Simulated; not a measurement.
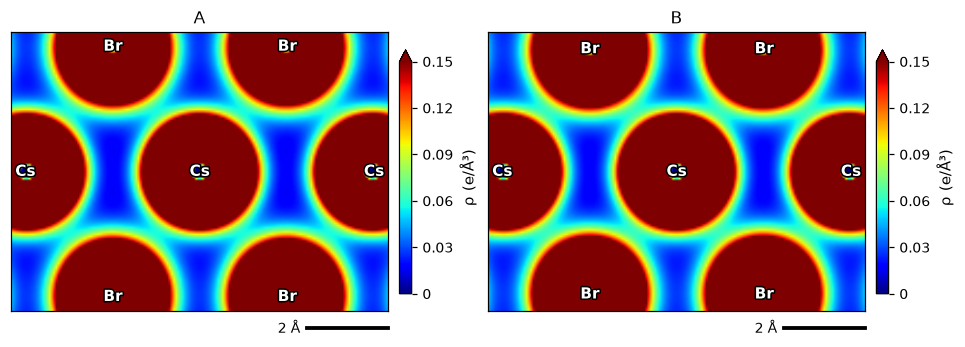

CsBr. The valence pseudo-density of two cells that differ in size and shape, on the (101) plane of each (indices in the axes of the calculation cell), at one length scale and on one colour scale: A has 40.5 Å³ an atom and B 39.0.

Theory: DFT r2SCAN, scalar-relativistic, plane waves, PAW.

Core electrons are frozen (PAW), and the valence fields are smoothed inside the atomic spheres.

The larger cell:

```
CELL_PARAMETERS angstrom
4.41458 0.00000 0.00000
0.00000 4.28600 0.00000
0.00000 0.00000 4.28600
ATOMIC_POSITIONS crystal
Cs 0.00000 0.00000 0.00000
Br 0.50000 0.50000 0.50000
```

The smaller cell: a = 4.243 Å, b = 4.286 Å, c = 4.286 Å, α = 90.00°, β = 90.00°, γ = 90.00°.

What does the compression do to the bonding and the properties?

From the larger cell to the smaller, Cs–Br goes from 3.75 to 3.70 Å, and the density at its midpoint from 0.06 to 0.06 e/Å³; the pressure goes from −0.1 to 0.6 GPa; the Kohn–Sham gap goes from 5.1 eV to 5.3 eV.

Run times: two timed runs behind this (r2SCAN single point; inputs of 2 atoms) took 15 s of wall time each, on one thread of Arm Neoverse N1. Launch command: `dft run input.yaml --threads 1 --pin off --max-ram 1228MiB --backend cpu --events-out ev --progress --plain --runs-dir out`. The hosts were shared, and the program was a development build.
